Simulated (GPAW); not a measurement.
```yaml
crystal:
  lattice:
    - [5.17526, 0.00000, 0.00000]
    - [0.00000, 5.17526, 0.00000]
    - [0.00000, 0.00000, 5.17526]
  atoms:
    - { symbol: Sn, position: [0.00000, 0.00000, 0.00000] }
    - { symbol: Sn, position: [0.50000, 0.00000, 0.50000] }
    - { symbol: Sn, position: [0.50000, 0.50000, 0.00000] }
    - { symbol: Sn, position: [0.00000, 0.50000, 0.50000] }
    - { symbol: O, position: [0.66110, 0.83890, 0.16110] }
    - { symbol: O, position: [0.83890, 0.16110, 0.66110] }
    - { symbol: O, position: [0.16110, 0.66110, 0.83890] }
    - { symbol: O, position: [0.33890, 0.33890, 0.33890] }
    - { symbol: O, position: [0.66110, 0.66110, 0.66110] }
    - { symbol: O, position: [0.83890, 0.33890, 0.16110] }
    - { symbol: O, position: [0.16110, 0.83890, 0.33890] }
    - { symbol: O, position: [0.33890, 0.16110, 0.83890] }
```

Space group Pa-3; a cell that goes back to a database of computed crystals (as listed there, or changed since), not necessarily the ambient phase; computed pressure about −2 GPa in this cell.

The calculation used Kohn-Sham DFT of a periodic cell, PBE, GPAW PAW data sets (gpaw-data 1.2.1) in GPAW.

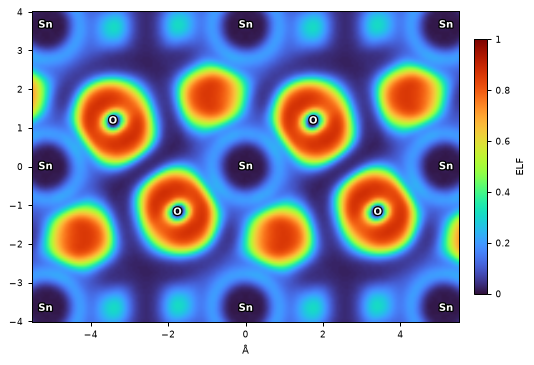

SnO2. ELF on the (110) plane of the conventional cell.

Core electrons are frozen (PAW), and the valence fields are smoothed inside the atomic spheres.

Describe what can be read from this map.

Answer. The section cuts through Sn and O sites.
Atoms just off the plane (O, 0.7 Å away) can leave unmarked features too.
Sn–O (2.11 Å): the ELF peaks at about 0.85 in the valence shell of O, 0.6 Å from its nucleus, and is about 0.25 at the midpoint; no localised pair shows between them.
The ELF also peaks beside O, away from the bonds: lone-pair regions.

Does the calculation make it a metal, or give it a gap?

Answer. It is gapped, with a Kohn–Sham gap of 0.60 eV at the computed k-points (the band edges may lie off the mesh, which would make the gap smaller).

Run time: a run of the PBE single point behind this (12 atoms in its input) took 2.1 min on one thread of AMD EPYC 9R45 (Zen 5). The host was shared, so the time is rough.
